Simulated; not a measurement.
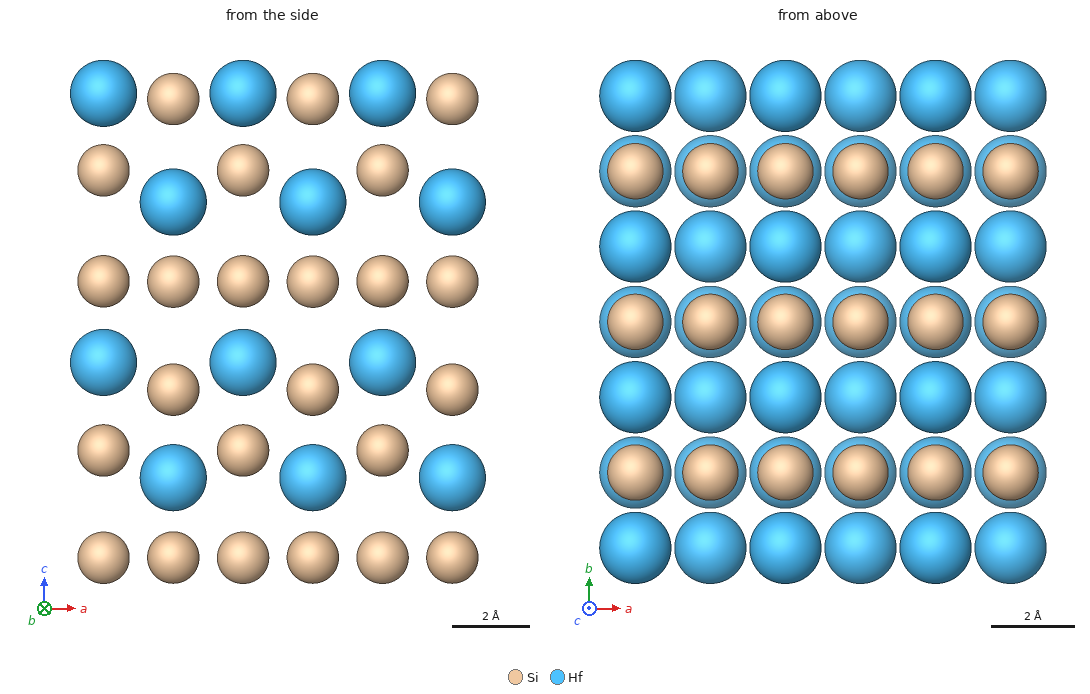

A spheres-only picture of a periodic slab, seen from the side and from above. The surface normal points up in side views; the vacuum is left out. 3×3 cells are drawn in the plane, with atoms at the edges repeated.

The cell holds 4 Hf, 8 Si. The slab was cut from bulk HfSi2 (Cmcm).

What do the upper and lower surfaces expose?

Answer. The top face ends in Hf and Si, the bottom face in Si. The faces differ, so the slab can carry a dipole.

Estimate the thickness.

Answer. About 12 Å from the lowest to the highest atom.

Give the sequence of planes from the top.

Answer. Nine planes: HfSi / Si / Hf / Si / Hf / Si / Si / Hf / Si.

Give the Miller indices of the face.

Answer. (0 1 0).

Calculation details: DFT PBEsol, scalar-relativistic, plane waves, PAW; a basis cut at 420 eV, an 8×8×1 mesh of k-points, Gaussian smearing of 0.1 eV, no spin polarisation.

How much energy takes an electron from the Fermi level to the vacuum on each side?

Answer. 3.69 eV at the top and 5.29 eV at the bottom.

The structure was taken from a structure based on an entry of the Crystallography Open Database, from which, or from its relaxed cell, a slab was cut. The atoms were relaxed in a fixed cell with the program, DFT PBEsol, scalar-relativistic, plane waves, PAW, but for six held in place.

Some atoms or directions were held in place while the rest relaxed, and force components of up to 0.9 eV/Å remain.

Time and hardware: a run of the PBEsol relaxation behind this (12 atoms in its input) took 6.7 min of wall time on one thread of Intel Xeon 6975P-C (Granite Rapids), with a peak memory of 0.97 GiB. The command was `dft run input.yaml --threads 1 --pin off --max-ram 2560MiB --backend cpu --events-out ev --progress --plain --runs-dir out`. The host was shared, so the time is rough. The program was a development build.
